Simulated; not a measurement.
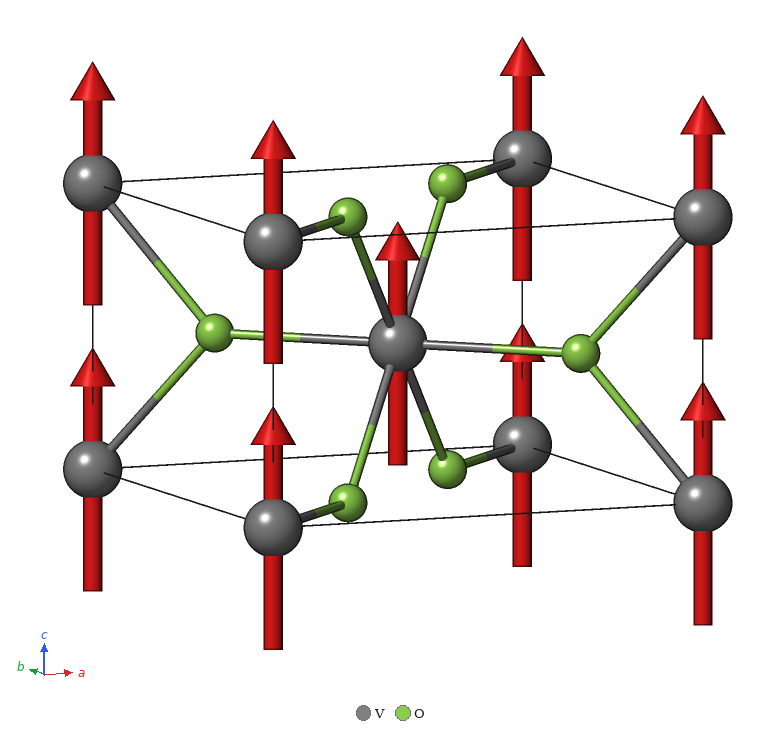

Shown here is a ball-and-stick view of the crystal, taken slightly off an axis. The lines enclose the simulation cell; boundary atoms appear with their images. Arrows are the site magnetic moments above 0.25 μB (those induced on non-metal atoms are left out); longer means larger, and red and blue are up and down (without spin-orbit coupling the axis itself is arbitrary).

This is the state reached for VO2. Method used: DFT PBE, scalar-relativistic, plane waves, PAW. It ran with 420 eV cutoff, an 8×8×12 mesh of k-points, Gaussian smearing of 0.1 eV, collinear spins.

What do the arrows say about the order?

Ferromagnetic (within this cell). Site moments: 2 V +0.8 μB. The net spin moment of the whole cell is 2.0 μB, including what lies between the atoms and on sites without an arrow.

The structure comes from a structure as deposited in the Crystallography Open Database. Relaxation method: unnamed code, DFT PBE, scalar-relativistic, plane waves, PAW.

The PBE cell relaxation behind this (6 atoms in its input) took 53 s of wall time on 4 threads of Arm Neoverse V1, with a peak memory of 0.6 GiB. Launch command: `dft run input.yaml --threads 4 --pin off --max-ram 10240MiB --backend cpu --events-out ev --progress --plain --runs-dir out`. The host was shared, and the program was a development build.
